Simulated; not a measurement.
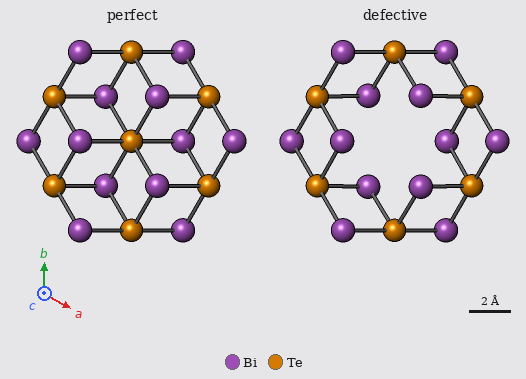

Left: perfect Bi2Te3. Right: the same region with one point defect, after relaxing the atoms in a supercell of 20 sites. A ball-and-stick model of the atoms within 6.0 Å of one point, in a slice 5.0 Å thick across the line of sight, seen along the c axis.

Theory: DFT, PBE, plane-wave PAW, default files, scalar-relativistic. Settings: plane-wave cutoff 420 eV; k-point mesh 5 × 3 × 3; occupations fermi dirac; smearing width 0.01 eV; no spin polarisation. A uniform background neutralises the charged cell. The axes drawn are those of the host's conventional cell.

Which defect is it?

A tellurium atom is taken out (a vacancy).

The charge state of the cell is +2.

What does the relaxation do around it?

Around the empty Te site the host had 6 Bi at 3.27 Å; after relaxation the nearest atoms are 6 Bi at 3.36 to 3.37 Å. Of the host's atoms, a bismuth atom moves furthest from its site, by 0.11 Å. Relaxing the atoms from the host's sites lowers the energy by 0.11 eV.

Limits of the set-up: the cell is charged, on a uniform background, and energies carry no finite-size correction.

Time and hardware: the run behind this (19 atoms in its input) took 2.6 min of wall time on 4 threads of Arm Neoverse V1. Launch command: `dft run input.yaml --threads 4 --pin off --max-ram 8192MiB --backend cpu --events-out ev --progress --plain --runs-dir out`. The machine was shared, so the time is rough. The program was a development build.
